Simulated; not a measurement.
Geometry relaxation of InSb (part 3 of 3)

InSb (4 atoms in the cell); DFT PBE, scalar-relativistic, plane waves, PAW; cutoff 420 eV, 10×10×8 k-mesh, Gaussian smearing of 0.1 eV. The structure derives from a Materials Project entry. The run did not end well.

Geometry of the input (Å; fractional positions):
```
3.0633  -3.0814  0.0000
3.0633  3.0814  0.0000
0.0000  0.0000  6.1269
In 0.2794  0.7206  0.2500
In 0.7206  0.2794  0.7500
Sb 0.7772  0.2228  0.2500
Sb 0.2228  0.7772  0.7500
```

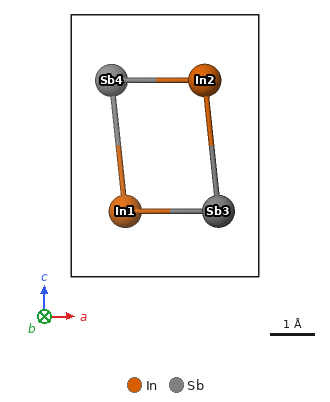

Figure 1. The geometry at step 8 of the log (ball-and-stick view of the cell of the calculation, along the b axis; atoms are numbered from 1 in the order of the input).

### Log, continued
```
SCF iter   1: F=—  HF=-24164.632460 eV  |F-HF|=—  |Δ(HF+E_count)|=         —  Δρ=3.22e-3  dr2=8.97e-3  ethr=1.58e-5  ⟨swp⟩=2.0  Hψ=28372  notcnv=0
preconditioner: auto → Kerker (q_TF=auto, 2.424 Å⁻¹)  [metal: Δε(μ)=0.003 eV  Ē_g=13.026 eV  σ=0.100 eV  W_gap=0.02  n_scr=28 (ndim 8)  ℏωp=20.9 eV  f_vac=0.000  D(μ)=2.27/eV (n_scr^D=14)]
SCF iter   2: F=—  HF=-24164.630651 eV  |F-HF|=—  |Δ(HF+E_count)|=   1.81e-3  Δρ=1.64e-3  dr2=2.44e-3  ethr=1.58e-5  ⟨swp⟩=2.0  Hψ=7918  notcnv=0
SCF iter   3: F=—  HF=-24164.630337 eV  |F-HF|=—  |Δ(HF+E_count)|=   3.13e-4  Δρ=3.07e-4  dr2=1.09e-4  ethr=4.36e-6  ⟨swp⟩=2.1  Hψ=7985  notcnv=0
SCF iter   4: F=—  HF=-24164.630362 eV  |F-HF|=—  |Δ(HF+E_count)|=   2.53e-5  Δρ=5.81e-5  dr2=4.32e-6  ethr=1.95e-7  ⟨swp⟩=2.5  Hψ=7871  notcnv=0
SCF iter   5: F=—  HF=-24164.630364 eV  |F-HF|=—  |Δ(HF+E_count)|=   1.46e-6  Δρ=1.80e-5  dr2=5.68e-7  ethr=7.14e-10  ⟨swp⟩=7.2  Hψ=26160  notcnv=0
SCF iter   6: F=-24164.630364 eV  HF=-24164.630364 eV  |F-HF|=1.33e-8  |Δ(HF+E_count)|=   1.16e-7  Δρ=5.83e-6  dr2=6.03e-8  ethr=7.14e-10  ⟨swp⟩=4.9  Hψ=17254  notcnv=0
SCF 15 converged in 6 iterations: F = -24164.630364 eV  dr2 = 6.03e-8
relax step  15: F+E_penalty+E_count = -24164.63036404 eV  Δ(F+E_penalty+E_count) = -6.672e-3 eV  max|allowed force component| = 2.537e-2 eV/Å  Δτ_max = 0.0688 Å  P = -0.238 GPa  Ω = 113.786 Å³  energy of the carried Pulay correction = +4.439e-4 eV  (6 SCF iters, dr2 threshold 4.00e-7 eV, accepted)
Crystal: 4 atoms, lattice volume = 113.232 Å³
Basis set: ecut = 420 eV, 2227 PW (Γ), exchange–correlation on 60×60×90 points (8 copies of the dense FFT grid, shifted against one another)
iter 1 solved again at ethr=4.64e-7 eV; its pass at ethr=3.10e-3 eV (dr2=2.60e-4 eV) is discarded
SCF iter   1: F=—  HF=-24164.631814 eV  |F-HF|=—  |Δ(HF+E_count)|=         —  Δρ=5.62e-4  dr2=2.63e-4  ethr=4.64e-7  ⟨swp⟩=3.0  Hψ=28886  notcnv=0
preconditioner: auto → Kerker (q_TF=auto, 2.426 Å⁻¹)  [metal: Δε(μ)=0.005 eV  Ē_g=13.055 eV  σ=0.100 eV  W_gap=0.03  n_scr=28 (ndim 8)  ℏωp=20.9 eV  f_vac=0.000  D(μ)=2.16/eV (n_scr^D=14)]
SCF iter   2: F=—  HF=-24164.631790 eV  |F-HF|=—  |Δ(HF+E_count)|=   2.33e-5  Δρ=3.29e-4  dr2=9.38e-5  ethr=4.64e-7  ⟨swp⟩=1.0  Hψ=5270  notcnv=0
SCF iter   3: F=—  HF=-24164.631787 eV  |F-HF|=—  |Δ(HF+E_count)|=   3.84e-6  Δρ=5.47e-5  dr2=4.44e-6  ethr=1.67e-7  ⟨swp⟩=2.9  Hψ=9691  notcnv=0
SCF iter   4: F=—  HF=-24164.631787 eV  |F-HF|=—  |Δ(HF+E_count)|=   3.25e-7  Δρ=1.47e-5  dr2=5.02e-7  ethr=7.93e-9  ⟨swp⟩=2.8  Hψ=8047  notcnv=0
SCF iter   5: F=-24164.631787 eV  HF=-24164.631787 eV  |F-HF|=5.42e-10  |Δ(HF+E_count)|=   1.28e-8  Δρ=4.78e-6  dr2=3.56e-8  ethr=7.14e-10  ⟨swp⟩=6.1  Hψ=21209  notcnv=0
SCF 16 converged in 5 iterations: F = -24164.631787 eV  dr2 = 3.56e-8
relax step  16: F+E_penalty+E_count = -24164.63178698 eV  Δ(F+E_penalty+E_count) = -1.423e-3 eV  max|allowed force component| = 5.872e-3 eV/Å  Δτ_max = 0.0151 Å  P = +0.019 GPa  Ω = 113.232 Å³  energy of the carried Pulay correction = +5.762e-4 eV  (5 SCF iters, dr2 threshold 4.00e-7 eV, accepted)
Crystal: 4 atoms, lattice volume = 113.354 Å³
iter 1 solved again at ethr=4.47e-8 eV; its pass at ethr=3.10e-3 eV (dr2=2.50e-5 eV) is discarded
SCF iter   1: F=—  HF=-24164.631869 eV  |F-HF|=—  |Δ(HF+E_count)|=         —  Δρ=1.63e-4  dr2=2.65e-5  ethr=4.47e-8  ⟨swp⟩=3.0  Hψ=28395  notcnv=0
preconditioner: auto → Kerker (q_TF=auto, 2.426 Å⁻¹)  [metal: Δε(μ)=0.012 eV  Ē_g=13.055 eV  σ=0.100 eV  W_gap=0.07  n_scr=28 (ndim 8)  ℏωp=20.9 eV  f_vac=0.000  D(μ)=2.22/eV (n_scr^D=14)]
SCF iter   2: F=—  HF=-24164.631871 eV  |F-HF|=—  |Δ(HF+E_count)|=   2.01e-6  Δρ=9.98e-5  dr2=1.08e-5  ethr=4.47e-8  ⟨swp⟩=1.0  Hψ=5270  notcnv=0
SCF iter   3: F=—  HF=-24164.631869 eV  |F-HF|=—  |Δ(HF+E_count)|=   2.12e-6  Δρ=1.82e-5  dr2=6.89e-7  ethr=1.93e-8  ⟨swp⟩=2.3  Hψ=8081  notcnv=0
SCF iter   4: F=—  HF=-24164.631869 eV  |F-HF|=—  |Δ(HF+E_count)|=   6.23e-8  Δρ=5.14e-6  dr2=6.44e-8  ethr=1.23e-9  ⟨swp⟩=2.2  Hψ=6856  notcnv=0
SCF iter   5: F=-24164.631869 eV  HF=-24164.631869 eV  |F-HF|=6.95e-10  |Δ(HF+E_count)|=   9.16e-9  Δρ=1.35e-6  dr2=2.47e-9  ethr=2.36e-11  ⟨swp⟩=6.1  Hψ=22680  notcnv=0
SCF 17 converged in 5 iterations: F = -24164.631869 eV  dr2 = 2.47e-9
relax step  17: F+E_penalty+E_count = -24164.63186917 eV  Δ(F+E_penalty+E_count) = -8.218e-5 eV  max|allowed force component| = 4.916e-3 eV/Å  Δτ_max = 0.0049 Å  P = -0.022 GPa  Ω = 113.354 Å³  energy of the carried Pulay correction = +5.470e-4 eV  (5 SCF iters, dr2 threshold 1.32e-8 eV, accepted)
Crystal: 4 atoms, lattice volume = 113.374 Å³
Basis set: ecut = 420 eV, 2223 PW (Γ), exchange–correlation on 60×60×90 points (8 copies of the dense FFT grid, shifted against one another)
```

### Trajectory as extended XYZ (Å, eV, eV/Å), 17 frames, from step=1 to step=17
```
4
Lattice="3.0633 -3.0814 0.0000 3.0633 3.0814 0.0000 0.0000 0.0000 6.1269" Properties=species:S:1:pos:R:3:forces:R:3 step=1 energy=-24164.59212 pressure_GPa=0.09
In    3.0633    1.3594    1.5317    0.0000  -0.0064   0.0000
In    3.0633   -1.3594    4.5952    0.0000   0.0064   0.0000
Sb    3.0633   -1.7083    1.5317    0.0000   0.0106   0.0000
Sb    3.0633    1.7083    4.5952    0.0000  -0.0106   0.0000
4
Lattice="3.0699 -3.0881 0.0000 3.0699 3.0881 0.0000 0.0000 0.0000 6.1183" Properties=species:S:1:pos:R:3:forces:R:3 step=2 energy=-24164.59247 pressure_GPa=-0.04
In    3.0699    1.3628    1.5296    0.0000  -0.0005   0.0000
In    3.0699   -1.3628    4.5887    0.0000   0.0005   0.0000
Sb    3.0699   -1.7085    1.5296    0.0000  -0.0010   0.0000
Sb    3.0699    1.7085    4.5887    0.0000   0.0010   0.0000
4
Lattice="3.0694 -3.0880 0.0000 3.0694 3.0880 0.0000 0.0000 0.0000 6.1128" Properties=species:S:1:pos:R:3:forces:R:3 step=3 energy=-24164.59253 pressure_GPa=0.01
In    3.0694    1.3609    1.5282    0.0000  -0.0012   0.0000
In    3.0694   -1.3609    4.5846    0.0000   0.0012   0.0000
Sb    3.0694   -1.7101    1.5282    0.0000  -0.0022   0.0000
Sb    3.0694    1.7101    4.5846    0.0000   0.0022   0.0000
4
Lattice="3.0695 -3.0889 0.0000 3.0695 3.0889 0.0000 0.0000 0.0000 6.1075" Properties=species:S:1:pos:R:3:forces:R:3 step=4 energy=-24164.59261 pressure_GPa=0.02
In    3.0695    1.3519    1.5269    0.0000  -0.0032   0.0000
In    3.0695   -1.3519    4.5806    0.0000   0.0032   0.0000
Sb    3.0695   -1.7199    1.5269    0.0000  -0.0010   0.0000
Sb    3.0695    1.7199    4.5806    0.0000   0.0010   0.0000
4
Lattice="3.0694 -3.0903 0.0000 3.0694 3.0903 0.0000 0.0000 0.0000 6.1025" Properties=species:S:1:pos:R:3:forces:R:3 step=5 energy=-24164.59271 pressure_GPa=0.02
In    3.0694    1.3425    1.5256    0.0000  -0.0042   0.0000
In    3.0694   -1.3425    4.5769    0.0000   0.0042   0.0000
Sb    3.0694   -1.7300    1.5256    0.0000  -0.0006   0.0000
Sb    3.0694    1.7300    4.5769    0.0000   0.0006   0.0000
4
Lattice="3.0690 -3.0920 0.0000 3.0690 3.0920 0.0000 0.0000 0.0000 6.0971" Properties=species:S:1:pos:R:3:forces:R:3 step=6 energy=-24164.59284 pressure_GPa=0.02
In    3.0690    1.3324    1.5243    0.0000  -0.0050   0.0000
In    3.0690   -1.3324    4.5728    0.0000   0.0050   0.0000
Sb    3.0690   -1.7410    1.5243    0.0000  -0.0004   0.0000
Sb    3.0690    1.7410    4.5728    0.0000   0.0004   0.0000
4
Lattice="3.0686 -3.0941 0.0000 3.0686 3.0941 0.0000 0.0000 0.0000 6.0911" Properties=species:S:1:pos:R:3:forces:R:3 step=7 energy=-24164.59300 pressure_GPa=0.02
In    3.0686    1.3217    1.5228    0.0000  -0.0056   0.0000
In    3.0686   -1.3217    4.5683    0.0000   0.0056   0.0000
Sb    3.0686   -1.7526    1.5228    0.0000  -0.0002   0.0000
Sb    3.0686    1.7526    4.5683    0.0000   0.0002   0.0000
4
Lattice="3.0680 -3.0964 0.0000 3.0680 3.0964 0.0000 0.0000 0.0000 6.0848" Properties=species:S:1:pos:R:3:forces:R:3 step=8 energy=-24164.59318 pressure_GPa=0.03
In    3.0680    1.3107    1.5212    0.0000  -0.0062   0.0000
In    3.0680   -1.3107    4.5636    0.0000   0.0062   0.0000
Sb    3.0680   -1.7647    1.5212    0.0000   0.0000   0.0000
Sb    3.0680    1.7647    4.5636    0.0000   0.0000   0.0000
4
Lattice="3.0673 -3.0989 0.0000 3.0673 3.0989 0.0000 0.0000 0.0000 6.0780" Properties=species:S:1:pos:R:3:forces:R:3 step=9 energy=-24164.59339 pressure_GPa=0.03
In    3.0673    1.2996    1.5195    0.0000  -0.0067   0.0000
In    3.0673   -1.2996    4.5585    0.0000   0.0067   0.0000
Sb    3.0673   -1.7769    1.5195    0.0000   0.0001   0.0000
Sb    3.0673    1.7769    4.5585    0.0000  -0.0001   0.0000
4
Lattice="3.0665 -3.1017 0.0000 3.0665 3.1017 0.0000 0.0000 0.0000 6.0708" Properties=species:S:1:pos:R:3:forces:R:3 step=10 energy=-24164.59362 pressure_GPa=0.03
In    3.0665    1.2884    1.5177    0.0000  -0.0072   0.0000
In    3.0665   -1.2884    4.5531    0.0000   0.0072   0.0000
Sb    3.0665   -1.7894    1.5177    0.0000   0.0002   0.0000
Sb    3.0665    1.7894    4.5531    0.0000  -0.0002   0.0000
4
Lattice="3.0561 -3.1387 0.0000 3.0561 3.1387 0.0000 0.0000 0.0000 5.9834" Properties=species:S:1:pos:R:3:forces:R:3 step=11 energy=-24164.59989 pressure_GPa=-0.03
In    3.0561    1.1493    1.4958    0.0000  -0.0124   0.0000
In    3.0561   -1.1493    4.4875    0.0000   0.0124   0.0000
Sb    3.0561   -1.9456    1.4958    0.0000  -0.0067   0.0000
Sb    3.0561    1.9456    4.4875    0.0000   0.0067   0.0000
4
Lattice="3.0576 -3.1528 0.0000 3.0576 3.1528 0.0000 0.0000 0.0000 5.9190" Properties=species:S:1:pos:R:3:forces:R:3 step=12 energy=-24164.60726 pressure_GPa=0.13
In    3.0576    1.1131    1.4798    0.0000  -0.0340   0.0000
In    3.0576   -1.1131    4.4393    0.0000   0.0340   0.0000
Sb    3.0576   -1.9936    1.4798    0.0000  -0.0269   0.0000
Sb    3.0576    1.9936    4.4393    0.0000   0.0269   0.0000
4
Lattice="3.0589 -3.1698 0.0000 3.0589 3.1698 0.0000 0.0000 0.0000 5.8451" Properties=species:S:1:pos:R:3:forces:R:3 step=13 energy=-24164.61880 pressure_GPa=0.26
In    3.0589    1.0559    1.4613    0.0000  -0.0452   0.0000
In    3.0589   -1.0559    4.3838    0.0000   0.0452   0.0000
Sb    3.0589   -2.0651    1.4613    0.0000  -0.0187   0.0000
Sb    3.0589    2.0651    4.3838    0.0000   0.0187   0.0000
4
Lattice="3.0592 -3.2372 0.0000 3.0592 3.2372 0.0000 0.0000 0.0000 5.6575" Properties=species:S:1:pos:R:3:forces:R:3 step=14 energy=-24164.62369 pressure_GPa=0.34
In    3.0592    0.8727    1.4144    0.0000   0.0662   0.0000
In    3.0592   -0.8727    4.2431    0.0000  -0.0662   0.0000
Sb    3.0592   -2.2880    1.4144    0.0000   0.0152   0.0000
Sb    3.0592    2.2880    4.2431    0.0000  -0.0152   0.0000
4
Lattice="3.0567 -3.2482 0.0000 3.0567 3.2482 0.0000 0.0000 0.0000 5.7301" Properties=species:S:1:pos:R:3:forces:R:3 step=15 energy=-24164.63036 pressure_GPa=-0.24
In    3.0567    0.9482    1.4325    0.0000  -0.0022   0.0000
In    3.0567   -0.9482    4.2976    0.0000   0.0022   0.0000
Sb    3.0567   -2.2288    1.4325    0.0000   0.0254   0.0000
Sb    3.0567    2.2288    4.2976    0.0000  -0.0254   0.0000
4
Lattice="3.0618 -3.2337 0.0000 3.0618 3.2337 0.0000 0.0000 0.0000 5.7182" Properties=species:S:1:pos:R:3:forces:R:3 step=16 energy=-24164.63179 pressure_GPa=0.02
In    3.0618    0.9532    1.4296    0.0000  -0.0021   0.0000
In    3.0618   -0.9532    4.2887    0.0000   0.0021   0.0000
Sb    3.0618   -2.2031    1.4296    0.0000   0.0059   0.0000
Sb    3.0618    2.2031    4.2887    0.0000  -0.0059   0.0000
4
Lattice="3.0610 -3.2386 0.0000 3.0610 3.2386 0.0000 0.0000 0.0000 5.7172" Properties=species:S:1:pos:R:3:forces:R:3 step=17 energy=-24164.63187 pressure_GPa=-0.02
In    3.0610    0.9533    1.4293    0.0000  -0.0008   0.0000
In    3.0610   -0.9533    4.2879    0.0000   0.0008   0.0000
Sb    3.0610   -2.2012    1.4293    0.0000   0.0049   0.0000
Sb    3.0610    2.2012    4.2879    0.0000  -0.0049   0.0000
```

### Outcome

| quantity | value |
| --- | --- |
| outcome | stopped at the time limit |
| space group (tolerance 0.01 Å) | Cmcm (63) |
| final cell | a = 4.456 Å, b = 4.456 Å, c = 5.717 Å, α = 90.00°, β = 90.00°, γ = 93.23° |
| hardware | 1 thread of AMD EPYC 7571, 64 GiB of memory available, shared host |
| wall time | 24 min |
| peak memory | 0.75 GiB |

### What went wrong

The run was cut off by its time limit, so the output is incomplete.
